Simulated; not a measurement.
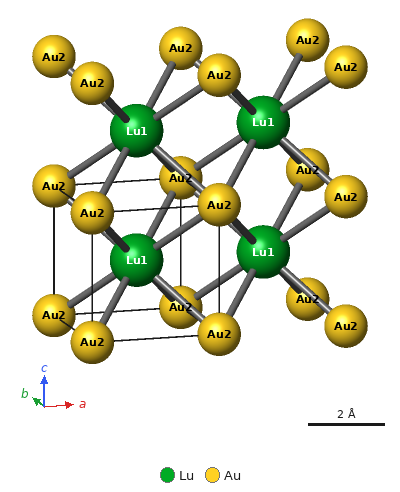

**Figure 1.** The structure (ball-and-stick view of the cell of the calculation, repeated 2 × 1 × 2, seen slightly off an axis; atoms are numbered from 1 in the order of the input). Near neighbours in the crystal (not all of them lie inside the picture): Lu has 8 Au at 3.03 Å; Au has 8 Lu at 3.03 Å.

# Two runs on LuAu

System: LuAu (Pm-3m, 2 atoms in the cell).
Method of run A: DFT, PBEsol, PAW with the program's default frozen-core files, scalar-relativistic, no spin polarisation.

The structure derives from a Materials Project entry. Text and figures count atoms from 1; the logs count them from 0 in places.

**Input, run A**
```yaml
crystal:
  lattice:
    - [3.49664842, 0.0, 0.0]
    - [0.0, 3.49664842, 0.0]
    - [0.0, 0.0, 3.49664842]
  atoms:
    - { symbol: Lu, position: [0.5, 0.5, 0.5] }
    - { symbol: Au, position: [0.0, 0.0, 0.0] }
kpoints:
  mp_grid: { grid: [12, 12, 12] }
  band_path:
    path:
      - [0.0, 0.0, 0.0]
      - [0.0, 0.5, 0.0]
      - [0.5, 0.5, 0.0]
      - [0.0, 0.0, 0.0]
      - [0.5, 0.5, 0.5]
      - [0.0, 0.5, 0.0]
      - [0.5, 0.5, 0.5]
      - [0.5, 0.5, 0.0]
    npoints: 5
scf:
  occupations: { method: fermi_dirac, width: 0.05 }
hamiltonian:
  xc: pbesol
  pseudopotentials: { kind: paw }
output:
  forces: true
  stress: true
  eigenvalues: true
  efg: { contact_densities: true }
  write_density: true
  write_potential: true
  elf: true
  volumetric_format: npy
```

Launched with:
```bash
dft run input.yaml --threads 1 --pin off --max-ram 2048MiB --backend cpu --events-out ev --progress --plain --runs-dir out
```

Hardware: 1 thread of Arm Neoverse V1, 24 GiB of memory available, shared host.

**Output, shortened to warnings, some set-up lines, iterations and results (run A)**
```
Basis set: ecut = 420 eV, 847 PW (Γ), exchange–correlation on 48×48×48 points (8 copies of the dense FFT grid, shifted against one another)
Symmetry: 48 space group operations
k-points: 84 of 1728
Initial density: superposition of atomic densities (neutral atoms: chi_scale 0, normalization atom), corrected by the library's trained network
[...]
SCF iter   1: F=—  HF=-27620.316718 eV  |F-HF|=—  |Δ(HF+E_count)|=         —  Δρ=5.24e-3  dr2=1.49e-2  ethr=1.77e-3  ⟨swp⟩=5.3  Hψ=11588  notcnv=0
SCF iter   2: F=—  HF=-27620.312403 eV  |F-HF|=—  |Δ(HF+E_count)|=   4.32e-3  Δρ=1.92e-3  dr2=1.70e-3  ethr=3.38e-5  ⟨swp⟩=2.4  Hψ=5179  notcnv=0
SCF iter   3: F=—  HF=-27620.312148 eV  |F-HF|=—  |Δ(HF+E_count)|=   2.55e-4  Δρ=9.99e-4  dr2=3.83e-4  ethr=3.87e-6  ⟨swp⟩=2.9  Hψ=4914  notcnv=0
SCF iter   4: F=—  HF=-27620.311934 eV  |F-HF|=—  |Δ(HF+E_count)|=   2.14e-4  Δρ=6.14e-4  dr2=1.05e-4  ethr=8.71e-7  ⟨swp⟩=3.3  Hψ=4878  notcnv=0
SCF iter   5: F=—  HF=-27620.311916 eV  |F-HF|=—  |Δ(HF+E_count)|=   1.78e-5  Δρ=1.48e-4  dr2=1.13e-5  ethr=2.40e-7  ⟨swp⟩=2.4  Hψ=4154  notcnv=0
SCF iter   6: F=—  HF=-27620.311902 eV  |F-HF|=—  |Δ(HF+E_count)|=   1.38e-5  Δρ=5.45e-5  dr2=9.98e-7  ethr=2.56e-8  ⟨swp⟩=2.3  Hψ=4543  notcnv=0
SCF iter   7: F=-27620.311902 eV  HF=-27620.311902 eV  |F-HF|=2.53e-8  |Δ(HF+E_count)|=   8.53e-8  Δρ=1.32e-5  dr2=4.34e-8  ethr=2.27e-10  ⟨swp⟩=12.1  Hψ=24187  notcnv=0
SCF 1 converged in 7 iterations: F = -27620.311902 eV  dr2 = 4.34e-8
  Residual-converged pass: ⟨swp⟩=1.1  Hψ=2609  notcnv=0  max |occ|·‖R‖ = 7.0e-9 eV (tolerance 1.0e-8 eV)  dr2=4.34e-8  dr2_onsite=7.88e-9  max |Δocc| = 3.7e-11
NSCF: frozen V_eff on 36 k-points
SCF converged after 7 iterations
Free energy (F): -27620.311902 eV
Harris-Foulkes:  -27620.311902 eV  (|F-HF|=2.53e-8)
Internal energy: -27620.303667 eV  (E = F + TS)
E sigma→0 (E₀):  -27620.307785 eV
Entropy (-TS):   -0.008235 eV (-4.117 meV/atom)
Fermi energy:    17.978366 eV
--- Per-component energies (eV) ---
  E_band       = -179.732655
  E_kinetic    = 1023.272732
  E_local      = -8103.769017  (includes V_loc(G=0)·N_el)
  E_nonlocal   = 656.260286
  E_hartree    = 3395.544954
  E_xc         = -444.418765
  E_vxc        = -533.882456  (∫ρ·V_xc dr)
  E_paw        = -16819.634822  (= ΣΔE_a)
  E_vpaw       = -12.690122  (= ΣTr[D̂ρ^β])
  E_aug_tail   = 0.001402  (compensation charges beyond the density's cutoff)
  E_ewald      = -7329.062084
  E_core_change = 1.501647  (= ΣΔE_core)
  E_smearing   = -0.008235  (= −TS)
  E_closure    = -0.000000  (closes the sum)
  Σ components = -27620.311902   (vs F -27620.311902, Δ=0.00e0)
--- Forces (eV/Å), atoms counted from 1 ---
  atom   1  Lu     0.00000000    -0.00000000    -0.00000000
  atom   2  Au    -0.00000000    -0.00000000     0.00000000
  max |Σ_I F_I| component: 1.67e-28 eV/Å
--- Stress (GPa, compression-positive) ---
       -1.857210       0.000000       0.000000
       -0.000000      -1.857210       0.000000
       -0.000000       0.000000      -1.857210
  P = ⅓ Tr σ = -1.8572 GPa (-18.572 kbar)
--- PAW observables at the nuclei: V_zz in 10²¹ V/m², potentials from the cell's mean, atoms counted from 1 ---
  atom   1  Lu V_zz =    -0.000000   η = 0.0000   by run symmetry: forbidden
            electrostatic potential = -13874.648153 V   contact ρ = 6956076.630872 e/Å³
  atom   2  Au V_zz =    +0.000000   η = 0.0000   by run symmetry: forbidden
            electrostatic potential = -16457.876837 V   contact ρ = 13062521.667572 e/Å³
```

Run B used a changed input.

**The two runs side by side**

```csv
quantity,run A,run B
outcome,converged,converged
free energy per atom (eV),−13810.1560,−13679.8426
"energy per atom, smearing taken to zero (eV)",−13810.1539,−13679.8406
pressure (GPa),−1.86,−5.45
largest force (eV/Å),0.000,0.000
SCF iterations,7,8
irreducible k-points,84,84
plane waves at Γ,847,847
wall time (shared host),13 s,14 s
```

Which change of the input explains these differences?

The change (lines with − go, lines with + come):
```diff
-  xc: pbesol
+  xc: lda
```

The total energies belong to different methods, so their difference says nothing on which is more stable or more accurate. The pressure goes from −1.86 to −5.45 GPa. The functional changes from PBEsol to LDA. Along LDA, PBEsol, PBE and RPBE the binding weakens and the preferred volume grows, so the same cell is under more pressure with the later ones. The SCF takes 8 iterations against 7.

**Output, shortened to warnings, some set-up lines, iterations and results (run B)**
```
Basis set: ecut = 420 eV, 847 PW (Γ)
Symmetry: 48 space group operations
k-points: 84 of 1728
Initial density: superposition of atomic densities (neutral atoms: chi_scale 0, normalization atom), corrected by the library's trained network
[...]
SCF iter   1: F=—  HF=-27359.689681 eV  |F-HF|=—  |Δ(HF+E_count)|=         —  Δρ=5.97e-3  dr2=1.37e-2  ethr=1.77e-3  ⟨swp⟩=5.3  Hψ=11574  notcnv=0
SCF iter   2: F=—  HF=-27359.685770 eV  |F-HF|=—  |Δ(HF+E_count)|=   3.91e-3  Δρ=2.73e-3  dr2=1.91e-3  ethr=3.11e-5  ⟨swp⟩=2.5  Hψ=5149  notcnv=0
SCF iter   3: F=—  HF=-27359.685478 eV  |F-HF|=—  |Δ(HF+E_count)|=   2.92e-4  Δρ=1.09e-3  dr2=1.68e-4  ethr=4.34e-6  ⟨swp⟩=2.8  Hψ=4852  notcnv=0
SCF iter   4: F=—  HF=-27359.685252 eV  |F-HF|=—  |Δ(HF+E_count)|=   2.26e-4  Δρ=6.47e-4  dr2=7.77e-5  ethr=3.82e-7  ⟨swp⟩=3.1  Hψ=4838  notcnv=0
SCF iter   5: F=—  HF=-27359.685233 eV  |F-HF|=—  |Δ(HF+E_count)|=   1.93e-5  Δρ=1.12e-4  dr2=4.78e-6  ethr=1.77e-7  ⟨swp⟩=2.6  Hψ=4219  notcnv=0
SCF iter   6: F=—  HF=-27359.685233 eV  |F-HF|=—  |Δ(HF+E_count)|=   4.22e-7  Δρ=5.12e-5  dr2=9.10e-7  ethr=1.09e-8  ⟨swp⟩=2.5  Hψ=4182  notcnv=0
SCF iter   7: F=—  HF=-27359.685233 eV  |F-HF|=—  |Δ(HF+E_count)|=   5.09e-7  Δρ=1.01e-5  dr2=8.88e-8  ethr=2.27e-10  ⟨swp⟩=11.5  Hψ=24544  notcnv=0
SCF iter   8: F=-27359.685233 eV  HF=-27359.685233 eV  |F-HF|=4.17e-8  |Δ(HF+E_count)|=   1.30e-8  Δρ=1.16e-5  dr2=4.33e-8  ethr=2.02e-10  ⟨swp⟩=10.2  Hψ=17950  notcnv=0
SCF 1 converged in 8 iterations: F = -27359.685233 eV  dr2 = 4.33e-8
NSCF: frozen V_eff on 36 k-points
SCF converged after 8 iterations
Free energy (F): -27359.685233 eV
Harris-Foulkes:  -27359.685233 eV  (|F-HF|=4.17e-8)
Internal energy: -27359.677254 eV  (E = F + TS)
E sigma→0 (E₀):  -27359.681243 eV
Entropy (-TS):   -0.007979 eV (-3.989 meV/atom)
Fermi energy:    17.790751 eV
--- Per-component energies (eV) ---
  E_band       = -189.821032
  E_kinetic    = 1023.624892
  E_local      = -8116.576178  (includes V_loc(G=0)·N_el)
  E_nonlocal   = 665.926122
  E_hartree    = 3396.200776
  E_xc         = -444.196583
  E_vxc        = -534.324334  (∫ρ·V_xc dr)
  E_paw        = -16558.436867  (= ΣΔE_a)
  E_vpaw       = -20.867197  (= ΣTr[D̂ρ^β])
  E_aug_tail   = 0.001317  (compensation charges beyond the density's cutoff)
  E_ewald      = -7329.062084
  E_core_change = 2.841353  (= ΣΔE_core)
  E_smearing   = -0.007979  (= −TS)
  E_closure    = 0.000000  (closes the sum)
  Σ components = -27359.685233   (vs F -27359.685233, Δ=0.00e0)
--- Forces (eV/Å), atoms counted from 1 ---
  atom   1  Lu     0.00000000     0.00000000     0.00000000
  atom   2  Au    -0.00000000     0.00000000     0.00000000
  max |Σ_I F_I| component: 1.20e-28 eV/Å
--- Stress (GPa, compression-positive) ---
       -5.448431      -0.000000       0.000000
        0.000000      -5.448431       0.000000
        0.000000       0.000000      -5.448431
  P = ⅓ Tr σ = -5.4484 GPa (-54.484 kbar)
--- PAW observables at the nuclei: V_zz in 10²¹ V/m², potentials from the cell's mean, atoms counted from 1 ---
  atom   1  Lu V_zz =    -0.000000   η = 0.0000   by run symmetry: forbidden
            electrostatic potential = -13874.845588 V   contact ρ = 6938655.339715 e/Å³
  atom   2  Au V_zz =    +0.000000   η = 0.0000   by run symmetry: forbidden
            electrostatic potential = -16458.049692 V   contact ρ = 13029122.238546 e/Å³
```

For both runs: Warnings: the field gradients leave out spin–orbit coupling. Spin–orbit coupling is left out, which matters for Au. For run B: The cell is under a tension of 5.4 GPa at this level, so it is not at its equilibrium volume.
